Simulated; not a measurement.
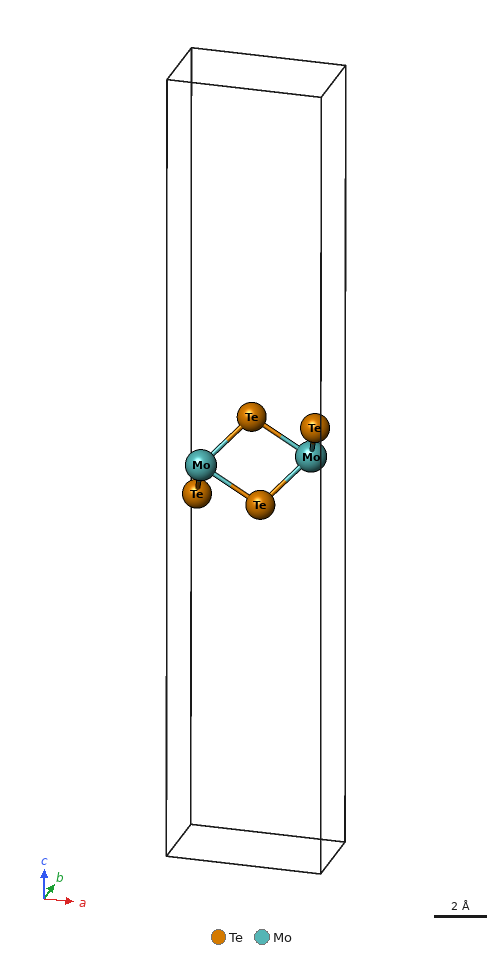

View from a general direction, drawn as a ball-and-stick model. One simulation cell is framed, with atoms on its boundary repeated. Cell: a = 6.207 Å, b = 3.313 Å, c = 32.522 Å, α = 90.00°, β = 89.96°, γ = 90.00°.

What structure is drawn here?

- Its composition is Te2Mo.
- With Z = 2, the cell contains 4 Te, 2 Mo.
- Within bonding distance, the neighbour counts come to Te 3 and Mo 8. Some metal-metal contacts may not be counted.

The structure comes from a structure listed in the Materials Project. The cell was then strained or its atoms displaced on purpose. It was set up as input for a calculation with the program.
